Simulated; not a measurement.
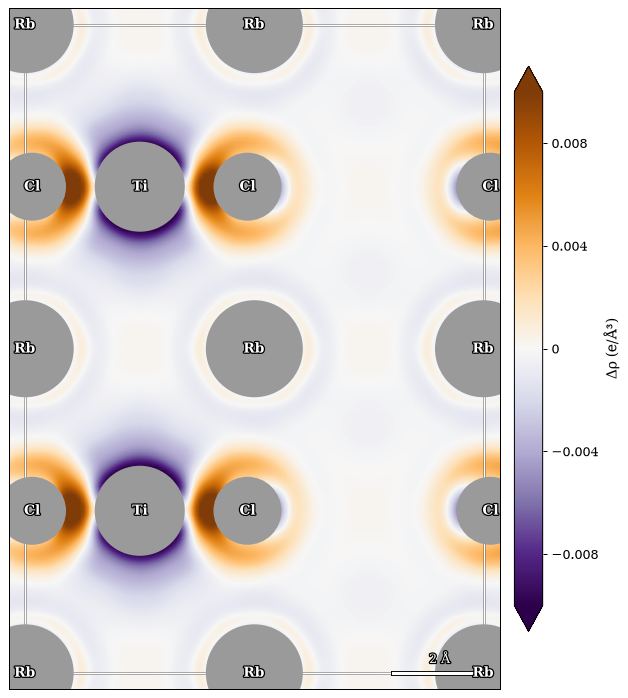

Rb$_{2}$TiCl$_{6}$: difference of two self-consistent densities at the same geometry, ρ(r2SCAN) − ρ(PBE), on the (101) plane of the conventional cell. Grey discs cover the cores, where the PAW densities can't be compared. Cores are masked to 1.0 Å (Rb), 1.0 Å (Ti) and 0.7 Å (Cl).

Space group Fm-3m.

Both runs: unnamed code, scalar-relativistic, plane waves and PAW, same cutoff, k-points and PAW files (made with PBE).

**What differs between the two levels of theory?**

Against PBE, and outside the masked cores, the largest gain lies at the edge of the masked core of Cl, and the largest loss lies at the edge of the masked core of Ti. Bader charges are Rb +0.87, Ti +2.01 and Cl −0.63 e with PBE and Rb +0.89, Ti +2.12 and Cl −0.65 e with r2SCAN. At this volume the pressure is 2 GPa with PBE and 1 GPa with r2SCAN. The gap on the mesh is 2.19 eV with PBE and 2.50 eV with r2SCAN.

Run times: 34 s (r2SCAN) and 30 s (base cell), on 2 threads of Arm Neoverse V2, with other jobs on the host.
